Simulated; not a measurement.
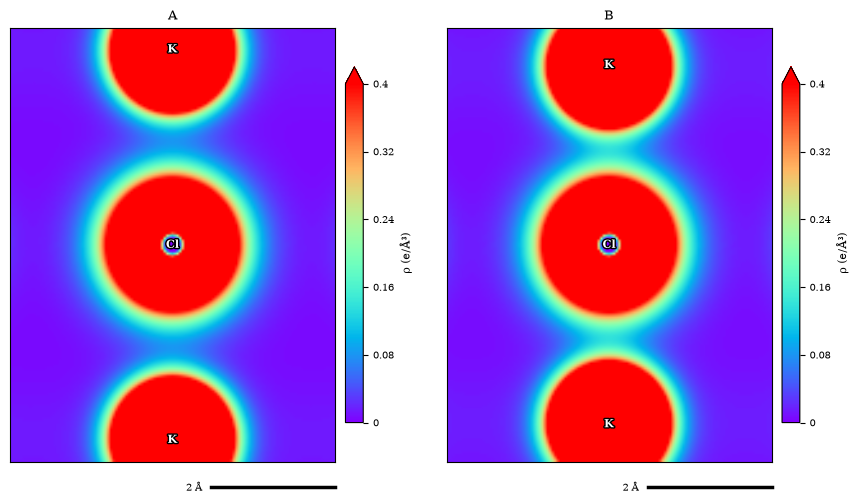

KCl. The valence pseudo-density of two cells that differ in size and shape, on the (011̄) plane of each (indices in the axes of the calculation cell), at one length scale and on one colour scale: A has 32.7 Å³ an atom and B 28.7.

Space group I4/mmm.

The calculation used DFT PBE, scalar-relativistic, plane waves, PAW.

The larger cell:

```xyz
2
Lattice="0.0000 3.1561 3.2823 3.1561 0.0000 3.2823 3.1561 3.1561 0.0000" Properties=species:S:1:pos:R:3 pbc="T T T"
K     0.0000    0.0000    0.0000
Cl    3.1561    3.1561    3.2823
```

The smaller cell: a = 4.478 Å, b = 4.478 Å, c = 4.106 Å, α = 62.71°, β = 62.71°, γ = 54.59°.

What does the compression do to the bonding and the properties?

From the larger cell to the smaller, the shortest K–Cl contact goes from 3.16 to 2.90 Å, and the density at its midpoint from 0.09 to 0.15 e/Å³; the pressure goes from 0.0 to 4.3 GPa; the Kohn–Sham gap goes from 5.0 eV to 5.3 eV.

Run times: of two timed runs behind this (PBE single point; inputs of 2 atoms), the shorter took 1.7 s of wall time and the longer 2.1 s, on one thread of Arm Neoverse V1. The hosts were shared, and the program was a development build.
